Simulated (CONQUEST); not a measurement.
System: CsCl-type SrHg, space group Pm-3m (No. 221), 2 atoms in the cell, volume scaled by a factor 0.96.

```cif
data_structure
_symmetry_space_group_name_H-M 'Pm-3m'
_symmetry_Int_Tables_number 221
_cell_length_a 3.9015
_cell_length_b 3.9015
_cell_length_c 3.9015
_cell_angle_alpha 90.000
_cell_angle_beta 90.000
_cell_angle_gamma 90.000
_cell_volume 59.39
loop_
_atom_site_label
_atom_site_type_symbol
_atom_site_symmetry_multiplicity
_atom_site_Wyckoff_symbol
_atom_site_fract_x
_atom_site_fract_y
_atom_site_fract_z
_atom_site_occupancy
Hg1 Hg 1 a 0.00000 0.00000 0.00000 1
Sr1 Sr 1 b 0.50000 0.50000 0.50000 1
```

CONQUEST 1.3; BLYP, PseudoDojo NC PBE, DZP, grid cutoff 120 Ha, no spin polarisation, no spin-orbit coupling, 5×5×5 k mesh, Methfessel-Paxton smearing of 0.2 eV.

What will the band structure look like? The path is Γ–X–M–Γ–R–X|M–R.

A metal: 3 bands cross the Fermi level along this path. Bands cross the Fermi level on every line of the path. At M the nearest levels lie 4.46 eV below and 0.19 eV above the Fermi level.

The potentials were made for another functional. The basis of atomic orbitals isn't converged, which shifts gaps and empty levels. Spin-orbit coupling is left out, which matters for Hg. The k mesh is thin for a metal, so its Fermi level is uncertain. Bands are joined in order of energy, so crossings between the computed points show as kinks or gaps.

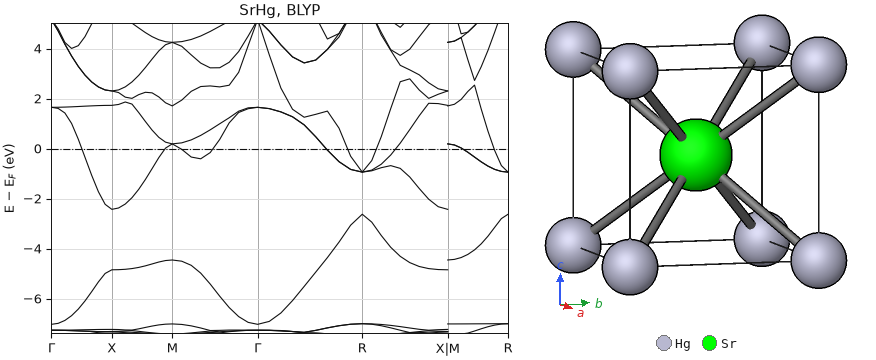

Band structure, beside the structure. Energies are counted from the Fermi level.

Timing: the BLYP band structure behind this needed 4.9 s on one thread of AMD EPYC 9R45 (Zen 5). Command: `Conquest (self-consistent run, then this one in the same folder)`. The host was shared with other jobs, which can slow a run.
